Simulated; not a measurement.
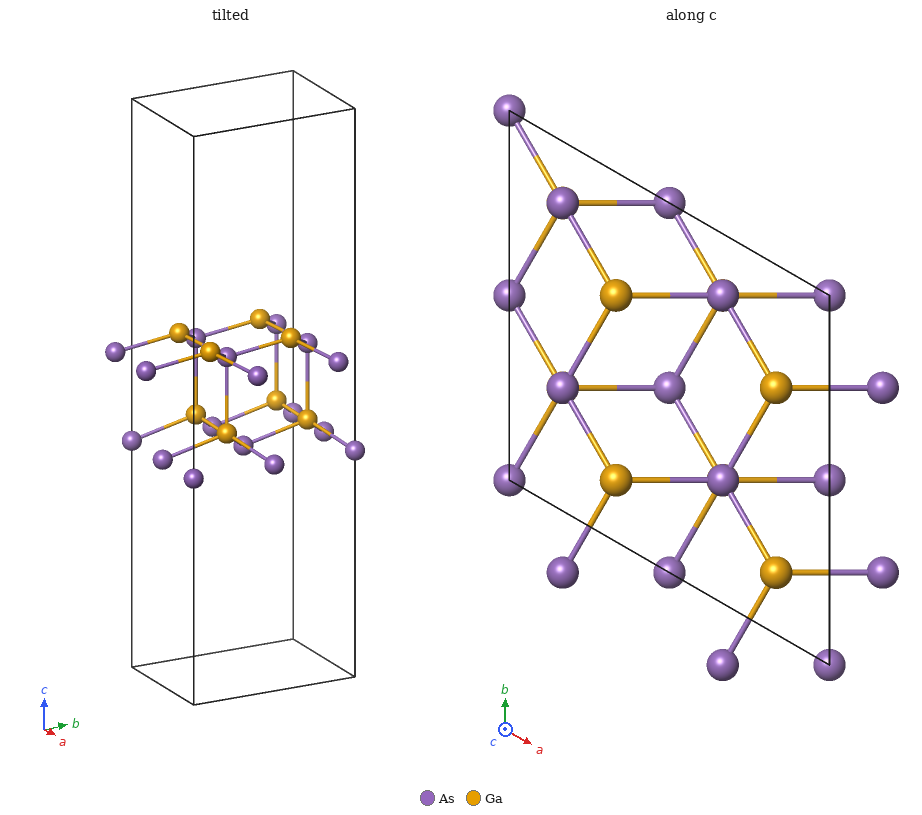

This ball-and-stick model is shown slightly off an axis and along the c axis. Atoms at the boundary of the simulation cell (the box) are drawn once for each face, edge or corner they touch. Some atoms of the next cells are drawn as well. Cell: a = 8.027 Å, b = 8.027 Å, c = 20.096 Å, α = 90.00°, β = 90.00°, γ = 120.00°.

- The formula is GaAs.
- The cell has 16 atoms, namely 8 Ga, 8 As.
- Ga takes two kinds of site: four a cell with four As in a distorted tetrahedral arrangement at about 2.5 to 2.7 Å; four a cell with three As at about 2.4 Å. As takes two kinds of site: four a cell with three Ga in a trigonal pyramidal arrangement at about 2.5 Å; four a cell with four Ga in a distorted tetrahedral arrangement at about 2.4 to 2.7 Å.
- The bonds build GaAs layers parallel to (001).

The structure comes from a structure as deposited in the Crystallography Open Database, from which, or from its relaxed cell, a slab was cut. The atoms were relaxed in a fixed cell with the program, DFT PBE+D3(BJ), scalar-relativistic, plane waves, PAW, but for eight held in place.

A run of the PBE+D3(BJ) relaxation behind this (16 atoms in its input) took 44 s (wall time) on 4 threads of Intel Xeon Platinum 8175M (Skylake/Cascade Lake), with a peak memory of 1.9 GiB. The host was shared, and the program was a development build.
